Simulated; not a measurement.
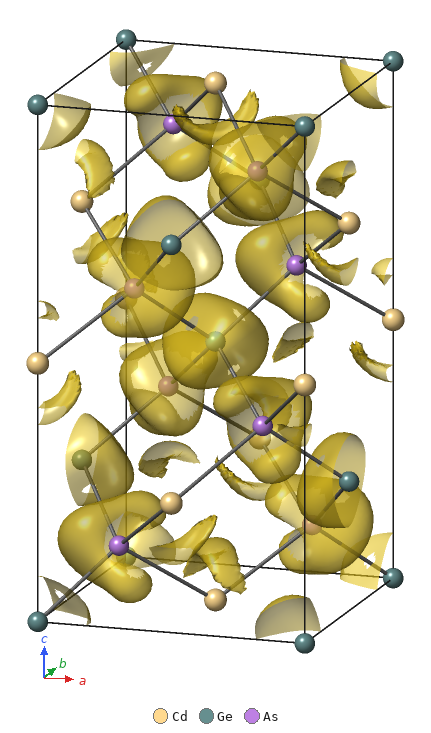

*CdGeAs2. Where the extra electron sits when 0.2 electron is added to the 8-atom cell of the calculation (uniform compensating background, atoms fixed); the change of density for each carrier, counted positive where the carrier is: yellow surfaces at +0.008, none at −0.008 1/Å³, in the conventional cell seen slightly off an axis (the regions close to the nuclei are left out). Cores are masked to 0.9 Å (Cd), 0.8 Å (Ge) and 0.8 Å (As).*

Space group I-42d; the calculation finds a residual pressure of about −3 GPa at this fixed cell. The cell comes from a database of computed structures, not from a measurement.

Level of theory: DFT LDA, scalar-relativistic, plane waves, PAW.

The plotted fields are those of the smooth pseudo-waves, so they aren't physical inside the PAW spheres.

```
Cd Ge As
1.0
     0.00000   -5.97775    0.00000
     5.97775    0.00000    0.00000
     0.00000    0.00000   11.32859
Cd Ge As
4 4 8
Direct
  0.50000 0.50000 0.00000
  0.00000 0.00000 0.50000
  0.50000 0.00000 0.25000
  0.00000 0.50000 0.75000
  0.00000 0.50000 0.25000
  0.50000 0.00000 0.75000
  0.00000 0.00000 0.00000
  0.50000 0.50000 0.50000
  0.25000 0.72122 0.37500
  0.75000 0.22122 0.87500
  0.22122 0.25000 0.12500
  0.72122 0.75000 0.62500
  0.75000 0.27878 0.37500
  0.25000 0.77878 0.87500
  0.77878 0.75000 0.12500
  0.27878 0.25000 0.62500
```

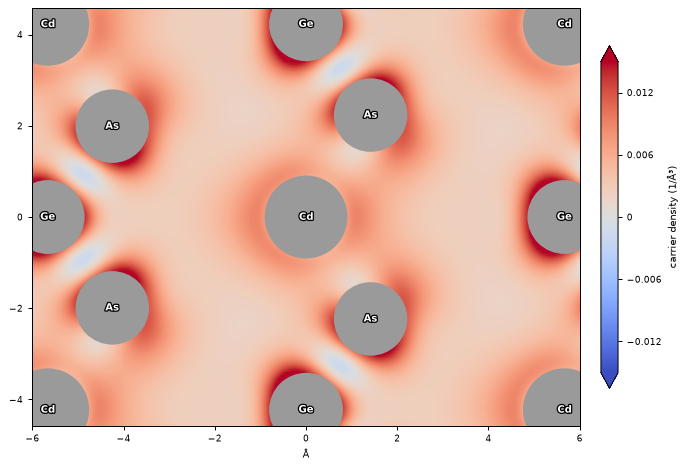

Also shown: a map on the (11̄0) plane of the conventional cell, with grey discs over the atomic cores.

Question: Where does the doped charge go?

Answer: Summed over atomic cells sized by the Bader volumes, the added electron divides as As about 55 %, Cd about 25 % and Ge about 20 %; these cells fill 25 % (Cd), 20 % (Ge) and 55 % (As) of the volume, so no element is strongly preferred. Over the whole cell, outside the cores, it is densest at the edge of the masked core of As. The counter-flow of charge adds up to under 0.1 e for each carrier. These are shares of the net change, screening included; the states that take the carrier can be more concentrated.

Of two timed runs behind this (inputs of 8 atoms), the shorter needed 96 s of wall time and the longer 1.8 min, on 2 threads of Arm Neoverse N1. Launch command: `dft run input.yaml --threads 2 --pin off --max-ram 4096MiB --backend cpu --events-out ev --progress --plain --runs-dir out`. The hosts were shared, so the times are rough. The program was a development build.
